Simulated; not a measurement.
Run report: Si8O17, molecular dynamics (part 5 of 5)

The same run, continued: Si8O17 (defect cell, 25 atoms in the cell); DFT PBE, scalar-relativistic, plane waves, PAW, PAW set soft_1, spin-polarised; cutoff 420 eV, 1×1×2 k-mesh, Fermi–Dirac smearing of 0.05 eV, collinear spins. The structure derives from an entry of the Crystallography Open Database. It belongs to a series of runs on one base structure; here: dynamics from the last frame of the run before.

### Trajectory as extended XYZ, continued
```
25
Lattice="-6.8513 0.0000 0.0000 0.0000 -7.3761 0.0000 -1.3854 0.0000 6.5639" Properties=species:S:1:pos:R:3:forces:R:3 step=71 time_fs=71.0 energy=-14747.72325 temperature=1178.0
Si   -3.6637   -3.9364    1.3766   -0.9110   5.0534  -0.2919
Si   -4.7108   -3.8600    4.8142    2.3370   2.4479   2.9489
Si   -1.9800   -4.5573    3.7955   -0.7362   1.0415   3.0461
Si   -6.1032   -4.5806    2.7462   -1.3040   0.5544  -0.5831
O    -0.6182   -3.7889    3.3393    1.9763  -1.2666  -0.5517
O     0.0180   -0.1761   -0.0781   -0.6917  -0.4518   0.0051
O    -6.5994   -5.9154    2.0360    0.5226   1.6361  -0.1946
O    -1.8364   -6.0290    4.5331   -0.8533   1.3388  -1.3233
O    -6.4074   -1.0582    2.5563    1.5367   0.8822  -0.8218
O    -1.4717   -1.4775    4.0526   -1.8824   0.6450   0.1959
O    -3.0996   -3.5849    4.6072    1.0845  -0.9711   0.4408
O    -5.2748   -3.5705    1.7815    0.3927  -1.6484  -0.4589
Si   -7.0520    0.0681    1.5003   -2.0624  -3.1788  -1.0280
Si   -1.1513   -0.0782    4.7696    0.6422   0.2433   5.5280
Si   -5.5218   -0.8058    3.9077    1.1534  -1.8293   1.2738
Si   -2.6437   -1.1671    2.8799    0.8148  -1.4515  -3.1615
O    -3.9038   -0.5314    3.5914   -2.2362   1.6714   0.9022
O    -3.6110   -4.3913   -0.1897    0.6628   0.4062   0.7276
O    -3.2042   -2.2935    1.8208    0.7735  -0.9930  -0.4289
O    -5.2448   -2.2885    4.7327   -1.4270  -0.3844  -0.6991
O    -2.8112   -4.6583    2.4701   -0.3027  -2.8219  -2.6694
O    -5.0183   -5.1274    3.8644   -1.7047   0.7316  -0.0910
O    -6.4197   -7.1526    4.9548    2.8313  -1.8178  -2.6313
O    -1.8113   -7.4738    1.9243    0.0625   0.2692  -0.2305
O    -7.4623   -4.4081    5.7653   -0.6788  -0.1066   0.0967
25
Lattice="-6.8513 0.0000 0.0000 0.0000 -7.3761 0.0000 -1.3854 0.0000 6.5639" Properties=species:S:1:pos:R:3:forces:R:3 step=74 time_fs=74.0 energy=-14747.95181 temperature=1268.9
Si   -3.6423   -3.9211    1.3689   -1.7213   4.7857  -0.8613
Si   -4.6885   -3.8737    4.8068    1.1645   2.5691   3.1924
Si   -1.9866   -4.5429    3.8144   -0.6814   1.7076   1.9168
Si   -6.1215   -4.5907    2.7626    0.0007   1.7894  -1.7004
O    -0.6105   -3.7934    3.3160    1.0408  -1.0715  -0.0814
O    -0.0316   -0.1556   -0.0723   -0.3815  -0.5730  -0.7105
O    -6.5450   -5.9046    2.0200   -0.2287  -0.1130  -0.7918
O    -1.8796   -5.9763    4.5412    0.2723  -1.3231  -0.5769
O    -6.3645   -1.0895    2.5720    0.1771   1.5305  -2.2217
O    -1.5071   -1.4821    4.0409   -0.8126   1.1677   1.1495
O    -3.1100   -3.6000    4.6214    1.7296  -0.5314   0.2860
O    -5.2723   -3.5973    1.7265    0.0353  -1.9532   0.3040
Si   -7.0411    0.0698    1.5012   -1.6465  -2.9257  -0.0243
Si   -1.1486   -0.0718    4.7802    0.2667   1.0416   5.0893
Si   -5.5290   -0.8292    3.9091    2.1658  -1.0535   1.9285
Si   -2.6299   -1.1689    2.8711   -1.0081  -0.3582  -2.4629
O    -3.9115   -0.5076    3.6147   -1.1129   1.1735   0.2974
O    -3.5829   -4.4225   -0.1992    0.7564   0.8126   0.9480
O    -3.2368   -2.2502    1.8226    0.7764  -1.6868  -0.7660
O    -5.2503   -2.2966    4.6801   -1.1989  -1.3000  -0.0770
O    -2.8153   -4.6446    2.4670    0.2621  -2.6875  -1.8824
O    -5.0483   -5.1251    3.8619   -1.1294   0.6172   0.2787
O    -6.3958   -7.1517    4.9988    1.6009  -2.1592  -3.0109
O    -1.7928   -7.4816    1.9285    0.3069   0.5338  -0.2285
O    -7.4401   -4.4213    5.7225   -0.6342   0.0076   0.0056
25
Lattice="-6.8513 0.0000 0.0000 0.0000 -7.3761 0.0000 -1.3854 0.0000 6.5639" Properties=species:S:1:pos:R:3:forces:R:3 step=78 time_fs=78.0 energy=-14748.12634 temperature=1324.4
Si   -3.6199   -3.8774    1.3560   -1.9948   3.6111  -0.7519
Si   -4.6550   -3.8835    4.8153   -0.6451   2.0072   3.0438
Si   -2.0057   -4.5282    3.8402    0.1074   2.4621  -0.3347
Si   -6.1509   -4.5947    2.7823    1.9529   1.9710  -3.1941
O    -0.5900   -3.8123    3.2798   -1.2188  -0.3437   0.8053
O    -0.0992   -0.1322   -0.0819   -0.0330  -0.7042  -0.8566
O    -6.4725   -5.8908    1.9877   -1.1381  -2.1722  -1.5188
O    -1.9387   -5.9240    4.5503    1.2867  -3.8663   0.3200
O    -6.3186   -1.1109    2.5695   -0.7972   1.8078  -2.8778
O    -1.5611   -1.4963    4.0351    0.5167   1.9642   2.2210
O    -3.1088   -3.6195    4.6357    2.0485   0.3047   0.3462
O    -5.2483   -3.6449    1.6631   -0.6688  -1.7150   1.0420
Si   -7.0322    0.0585    1.5008   -0.9234  -1.7826   0.9112
Si   -1.1430   -0.0547    4.8146   -0.1446   0.8872   3.9089
Si   -5.5242   -0.8656    3.9234    2.6040   0.2139   1.4362
Si   -2.6121   -1.1656    2.8478   -2.9354   0.8622  -1.0848
O    -3.9310   -0.4539    3.6417    0.2184   0.2857  -0.4447
O    -3.5376   -4.4643   -0.1942    0.8383   1.4230   0.6878
O    -3.2740   -2.2000    1.8195    0.7223  -2.3072  -1.1575
O    -5.2742   -2.3154    4.6220   -0.6216  -2.5323   0.7859
O    -2.8120   -4.6485    2.4447    0.7281  -2.0396  -0.9066
O    -5.0976   -5.1154    3.8691   -0.1578   0.8011   1.0291
O    -6.3540   -7.1637    5.0161   -0.0133  -2.2516  -2.8390
O    -1.7817   -7.4885    1.9348    0.8626   0.9937  -0.5649
O    -7.4113   -4.4398    5.6719   -0.5939   0.1196  -0.0059
25
Lattice="-6.8513 0.0000 0.0000 0.0000 -7.3761 0.0000 -1.3854 0.0000 6.5639" Properties=species:S:1:pos:R:3:forces:R:3 step=81 time_fs=81.0 energy=-14748.37482 temperature=1344.6
Si   -3.6026   -3.8253    1.3353   -1.2392   1.7012   0.4472
Si   -4.6348   -3.8840    4.8275   -1.3495   1.2957   2.7611
Si   -2.0213   -4.5104    3.8609    0.9667   1.7150  -1.5596
Si   -6.1596   -4.5916    2.7900    2.8230   1.2167  -4.1327
O    -0.5875   -3.8319    3.2565   -2.1830   0.3214   1.2601
O    -0.1446   -0.1173   -0.0897    0.2031  -0.8371  -0.6494
O    -6.4237   -5.8898    1.9638   -1.5233  -2.7267  -1.6141
O    -1.9728   -5.9136    4.5593    1.6988  -4.1521   0.5038
O    -6.2907   -1.1114    2.5492   -0.8476   1.7147  -2.3243
O    -1.5973   -1.4982    4.0490    0.8905   2.3228   2.1685
O    -3.0937   -3.6190    4.6506    1.4320   0.9274   0.6080
O    -5.2179   -3.6819    1.6223   -1.3403  -1.3340   1.4194
Si   -7.0328    0.0448    1.4979   -0.3471  -0.8316   1.5631
Si   -1.1338   -0.0421    4.8549   -0.4639   0.6512   2.6800
Si   -5.5165   -0.8920    3.9456    2.2845   0.9319   0.0188
Si   -2.6150   -1.1574    2.8304   -3.0456   1.5890   0.2071
O    -3.9495   -0.4135    3.6632    0.7753  -0.3438  -0.7949
O    -3.4953   -4.4886   -0.1855    0.8560   1.8590   0.4016
O    -3.2990   -2.1734    1.8171    0.6993  -2.3996  -1.3795
O    -5.3015   -2.3442    4.5909   -0.2457  -2.9626   1.1998
O    -2.7903   -4.6677    2.4310    0.1039  -0.8426  -1.2416
O    -5.1302   -5.1097    3.8854    0.4641   1.0660   1.4086
O    -6.3210   -7.1839    5.0056   -0.9803  -2.0525  -2.1998
O    -1.7809   -7.4858    1.9349    1.0009   1.0265  -0.7065
O    -7.3857   -4.4526    5.6389   -0.6327   0.1439  -0.0444
25
Lattice="-6.8513 0.0000 0.0000 0.0000 -7.3761 0.0000 -1.3854 0.0000 6.5639" Properties=species:S:1:pos:R:3:forces:R:3 step=84 time_fs=84.0 energy=-14748.77520 temperature=1670.4
Si   -3.5821   -3.7664    1.3186   -0.9322  -0.5779   1.2797
Si   -4.6176   -3.8750    4.8535   -1.3180   0.3436   1.9397
Si   -2.0336   -4.4843    3.8786    1.7932  -0.2721  -2.1652
Si   -6.1586   -4.5787    2.7898    2.9034  -0.0136  -4.9472
O    -0.6012   -3.8543    3.2450   -2.1308   0.7703   1.2595
O    -0.1867   -0.1086   -0.0905    0.4022  -0.9926  -0.5036
O    -6.3842   -5.9029    1.9298   -1.5347  -1.9009  -0.9456
O    -2.0062   -5.9278    4.5651    1.9883  -3.2315   0.2822
O    -6.2682   -1.1138    2.5136   -0.5238   1.5320  -1.1781
O    -1.6245   -1.4790    4.0799    0.6020   2.3772   1.2638
O    -3.0670   -3.6108    4.6718    0.2381   1.5558   1.0391
O    -5.1995   -3.7213    1.5918   -1.3983  -0.8581   1.4749
Si   -7.0348    0.0352    1.4932    0.1112  -0.3544   2.1742
Si   -1.1262   -0.0370    4.9030   -0.6842   0.6552   1.2899
Si   -5.4989   -0.9106    3.9683    1.5946   0.7993  -1.6778
Si   -2.6297   -1.1414    2.8050   -2.2805   2.0596   1.8856
O    -3.9653   -0.3697    3.6710    1.0715  -0.9525  -1.0098
O    -3.4460   -4.4994   -0.1846    0.7085   2.2013   0.8770
O    -3.3190   -2.1594    1.8092    0.6934  -2.0668  -1.4161
O    -5.3238   -2.3959    4.5573   -0.1549  -2.0076   1.1787
O    -2.7674   -4.6920    2.4223   -0.5861   0.3436  -1.6138
O    -5.1614   -5.0902    3.9058    0.9778   1.1645   1.6456
O    -6.2934   -7.2129    4.9831   -1.7268  -1.6498  -1.2820
O    -1.7820   -7.4880    1.9230    0.9250   0.9775  -0.7719
O    -7.3593   -4.4655    5.6029   -0.7389   0.0977  -0.0788
25
Lattice="-6.8513 0.0000 0.0000 0.0000 -7.3761 0.0000 -1.3854 0.0000 6.5639" Properties=species:S:1:pos:R:3:forces:R:3 step=87 time_fs=87.0 energy=-14749.02785 temperature=1712.3
Si   -3.5640   -3.7073    1.3099   -1.2199  -2.9796   1.7278
Si   -4.5971   -3.8615    4.8899   -1.1690  -0.7855   1.0485
Si   -2.0376   -4.4634    3.8948    2.2425  -2.0934  -2.6440
Si   -6.1378   -4.5606    2.7722    1.7641  -0.9187  -4.8062
O    -0.6251   -3.8726    3.2349   -0.8936   0.6951   0.8396
O    -0.2304   -0.1036   -0.0986    0.3686  -1.1723   0.7094
O    -6.3514   -5.9232    1.8883   -1.4313  -0.8544  -0.1431
O    -2.0301   -5.9532    4.5723    2.1192  -2.0330  -0.0242
O    -6.2463   -1.1110    2.4712   -0.1361   1.1174  -0.0803
O    -1.6510   -1.4512    4.1123    0.3453   2.2285   0.3787
O    -3.0379   -3.5964    4.6992   -0.6585   1.9163   1.3065
O    -5.2036   -3.7660    1.5799   -0.4971  -0.0916   1.0716
Si   -7.0367    0.0247    1.4934    0.4568   0.0363   2.1535
Si   -1.1228   -0.0354    4.9588   -0.6528   0.6766  -0.6964
Si   -5.4786   -0.9269    3.9862    1.0800   0.2362  -2.9492
Si   -2.6512   -1.1175    2.7861   -1.5449   2.1005   2.8275
O    -3.9707   -0.3276    3.6745    0.9869  -1.5184  -1.1532
O    -3.3931   -4.4950   -0.1696    0.4527   2.3827   1.2533
O    -3.3380   -2.1509    1.7821    0.9301  -0.7823  -0.8324
O    -5.3421   -2.4565    4.5289   -0.2763  -0.1513   0.8713
O    -2.7450   -4.7138    2.4073   -1.0814   1.2801  -1.4328
O    -5.1912   -5.0609    3.9329    1.3542   1.0828   1.7117
O    -6.2765   -7.2450    4.9553   -2.2478  -1.1788  -0.3319
O    -1.7797   -7.4866    1.9111    0.5884   0.7648  -0.7011
O    -7.3338   -4.4827    5.5644   -0.8802   0.0418  -0.1045
25
Lattice="-6.8513 0.0000 0.0000 0.0000 -7.3761 0.0000 -1.3854 0.0000 6.5639" Properties=species:S:1:pos:R:3:forces:R:3 step=90 time_fs=90.0 energy=-14748.94996 temperature=1638.1
Si   -3.5489   -3.6522    1.3071   -1.7800  -5.3739   1.7985
Si   -4.5813   -3.8439    4.9407   -0.6406  -1.6360  -0.0458
Si   -2.0329   -4.4527    3.8943    1.6723  -3.1974  -2.3880
Si   -6.1150   -4.5459    2.7450    0.6635  -1.9855  -3.2956
O    -0.6542   -3.8903    3.2206    0.8359   0.5844   0.2072
O    -0.2790   -0.1000   -0.1054    0.2780  -1.3389   2.0319
O    -6.3214   -5.9482    1.8414   -1.1789   0.2890   0.6660
O    -2.0391   -5.9858    4.5770    2.0898  -0.6847  -0.4302
O    -6.2333   -1.1010    2.4330    0.3635   0.4684   0.8145
O    -1.6646   -1.4160    4.1390   -0.0118   1.8559  -0.3702
O    -3.0115   -3.5784    4.7239   -1.0212   1.7504   1.1671
O    -5.2223   -3.8100    1.5783    0.9689   1.0155   0.1846
Si   -7.0350    0.0177    1.4970    0.2250   0.1883   1.7256
Si   -1.1167   -0.0323    5.0068   -0.5794   0.6064  -2.4613
Si   -5.4537   -0.9479    3.9942    0.3155   0.0367  -3.6436
Si   -2.6854   -1.0929    2.7838   -0.2614   2.4244   2.9121
O    -3.9734   -0.2899    3.6741    0.7751  -1.9517  -1.2067
O    -3.3377   -4.4859   -0.1426    0.0995   2.4835   1.6054
O    -3.3545   -2.1414    1.7523    1.1285   0.9725  -0.0655
O    -5.3629   -2.5070    4.5055   -0.3519   1.4340   0.6548
O    -2.7299   -4.7146    2.3772   -1.3169   1.7429  -0.8297
O    -5.2044   -5.0247    3.9735    0.9917   0.9409   0.9222
O    -6.2755   -7.2799    4.9238   -2.2680  -0.7748   0.3961
O    -1.7805   -7.4700    1.9037   -0.0078   0.1840  -0.2758
O    -7.3123   -4.4945    5.5314   -0.9892  -0.0342  -0.0737
```

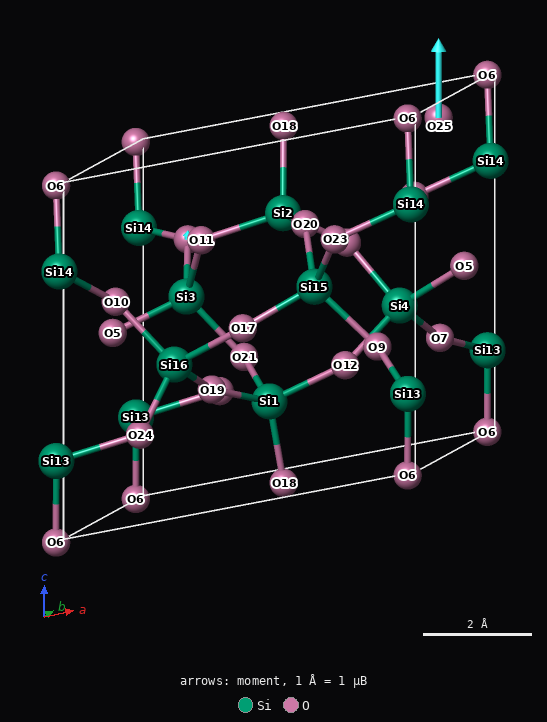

*Magnetic moments of the sites as teal arrows (ball-and-stick view of the cell of the calculation, seen slightly off an axis; atoms are numbered from 1 in the order of the input); small moments hardly show. The run is collinear, so the axis drawn is arbitrary.*

Site moments: O25 (1.50 μB); O8 (0.17 μB); O5 (0.07 μB). They are counted near the atoms and needn't add up to the moment of the cell.

### Key numbers

| quantity | value |
| --- | --- |
| outcome | finished |
| mean temperature over the second half | 1321 K |
| trajectory | 90 steps, 90 fs |
| ensemble | nvt_langevin |
| temperature in the input | 1680.0 K |
| time step | 1 fs |
| electrons treated | 134 |
| potential energy (free energy of the electrons) (last step) | −14748.9500 eV |
| Fermi energy (last step) | 3.201 eV |
| net moment of the cell (last step) | 2.00 μB |
| integrated absolute moment (last step) | 2.10 μB |
| largest force (length of the vector) (last step) | 5.940 eV/Å |
| wall time | 34 min |
| peak memory | 0.61 GiB |

### Remarks

The k-point mesh may be coarse for a cell of this size, so the results may not be converged. So short a trajectory is not equilibrated. The logged temperature at the start can lie below the typed one, since it is counted over all degrees of freedom.

Hardware used: one thread of Arm Neoverse N1. The host was shared with other jobs. The program was a development build.
